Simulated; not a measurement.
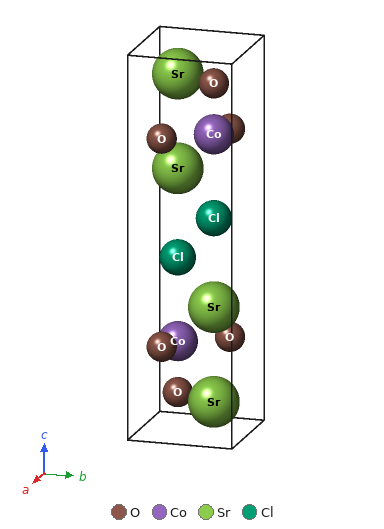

Structure drawing (spheres-only), viewed slightly off an axis. The simulation cell is drawn as a box.

```
CELL_PARAMETERS angstrom
3.95004 0.00000 0.00000
0.00000 3.95004 0.00000
0.00000 0.00000 14.48275
ATOMIC_POSITIONS crystal
O 0.25000 0.25000 0.07450
O 0.75000 0.75000 0.92550
Co 0.25000 0.25000 0.20690
Co 0.75000 0.75000 0.79310
Sr 0.75000 0.75000 0.34420
Sr 0.25000 0.25000 0.65580
Sr 0.75000 0.75000 0.09810
Sr 0.25000 0.25000 0.90190
Cl 0.25000 0.25000 0.42470
Cl 0.75000 0.75000 0.57530
O 0.25000 0.75000 0.22960
O 0.75000 0.25000 0.22960
O 0.75000 0.25000 0.77040
O 0.25000 0.75000 0.77040
```

All computed values are from the program, DFT, PAW plane waves, PBE+U. Settings: a kinetic-energy cutoff of 420 eV, a 6×6×2 mesh of k-points, Fermi-Dirac smearing of 0.1 eV, U_eff = 6.38 eV on Co d, collinear spins. The state is ferromagnetic.

What does a Bader analysis give?

Answer. Sr +1.57 e; Co +1.37 e; Cl -0.80 e; O -1.29 to -1.21 e.

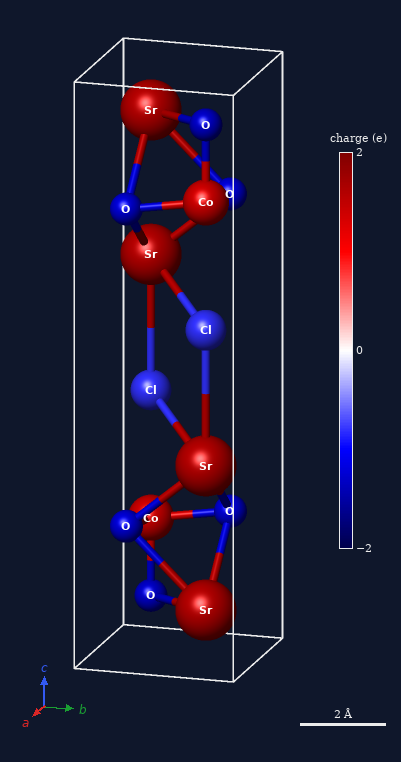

The atoms coloured by those charges.

About the cell: it is a structure as deposited in the Crystallography Open Database, scaled to 103.7 % of the listed volume, and it is unrelaxed. The program was used for an electronic-structure calculation on it.

At this level of theory the cell isn't at rest (force components up to 0.7 eV/Å), so its distances can differ from those at equilibrium, the more so the softer the solid, and its magnetic state may change on relaxation.

Timing: the run behind this (14 atoms in its input) took 13 min of wall time on 2 threads (processor not recorded). The command was `dft run input.yaml --threads 2 --pin off --max-ram 5120MiB --backend cpu --events-out ev --progress --plain --runs-dir out`. The program was a development build.
